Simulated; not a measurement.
Take the following structure.

```cif
data_structure
_symmetry_space_group_name_H-M 'P -3 m 1'
_symmetry_Int_Tables_number 164
_cell_length_a 3.6300
_cell_length_b 3.6300
_cell_length_c 5.8500
_cell_angle_alpha 90.000
_cell_angle_beta 90.000
_cell_angle_gamma 120.000
_cell_volume 66.76
loop_
_atom_site_label
_atom_site_type_symbol
_atom_site_symmetry_multiplicity
_atom_site_Wyckoff_symbol
_atom_site_fract_x
_atom_site_fract_y
_atom_site_fract_z
_atom_site_occupancy
Zr1 Zr 1 a 0.00000 0.00000 0.00000 1
S1 S 2 d 0.33333 0.66667 0.24920 1
```

Q: Give a crystallographic description of this input.

A: The material is ZrS₂. The structure has P-3m1 (No. 164) symmetry and a primitive hexagonal lattice. It belongs to the family called cadmium iodide (CdI₂, 1T) type. The cell comprises 1 formula unit: 1 Zr, 2 S. About every Zr there are six S in an octahedral arrangement at 2.55 Å. The neighbours of S are three Zr in a trigonal pyramidal arrangement at 2.55 Å. Some metal-metal contacts may not be counted. The contacts within bonding distance build ZrS2 layers parallel to (001).

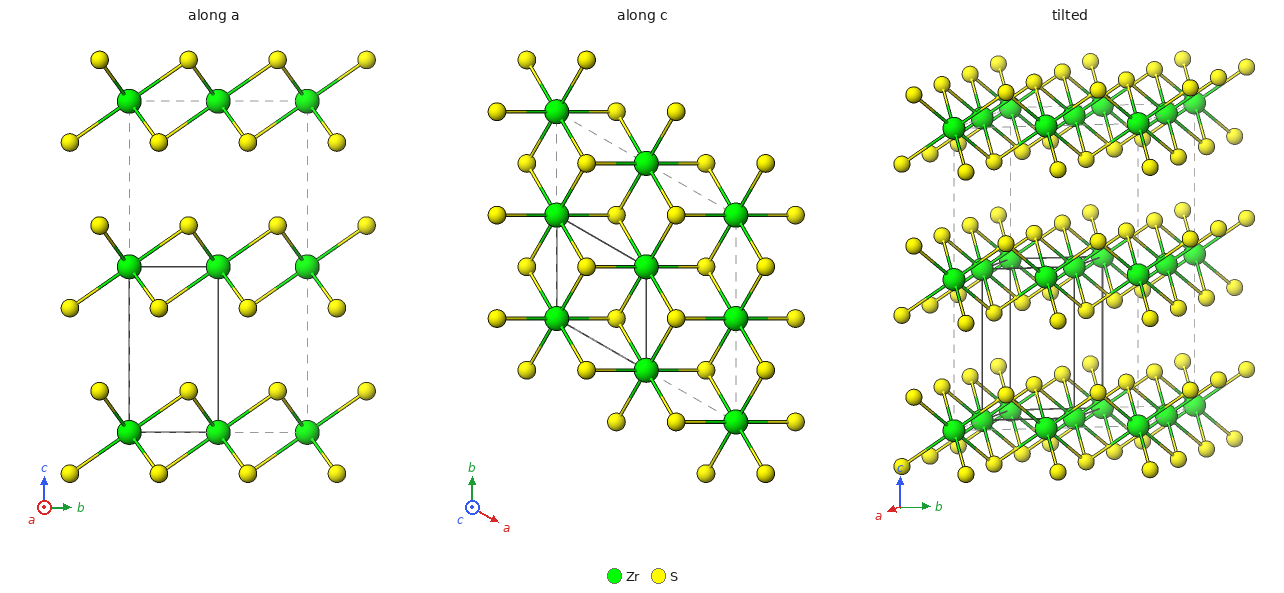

View along the a axis, along the c axis and slightly off an axis, drawn as a ball-and-stick model. A block of 2×2×2 cells is shown, with one conventional unit cell in solid outline. Some neighbours outside the box are added.

Origin of the cell: a structure as deposited in the Crystallography Open Database. Earlier steps of the study, as a rule a relaxation of our own, may have changed the cell and positions, so they can lie some per cent off the listed ones. It was run through an electronic-structure code as a DFT input.

A run of the r2SCAN single point behind this (3 atoms in its input) needed 32 s (wall time) on one thread of Intel Xeon at 2.5 GHz (Skylake/Cascade Lake), with a peak memory of 0.56 GiB. Launch command: `dft run input.yaml --threads 1 --pin off --max-ram 2560MiB --backend cpu --events-out ev --progress --plain --runs-dir out`. The host was shared, and the program was a development build.
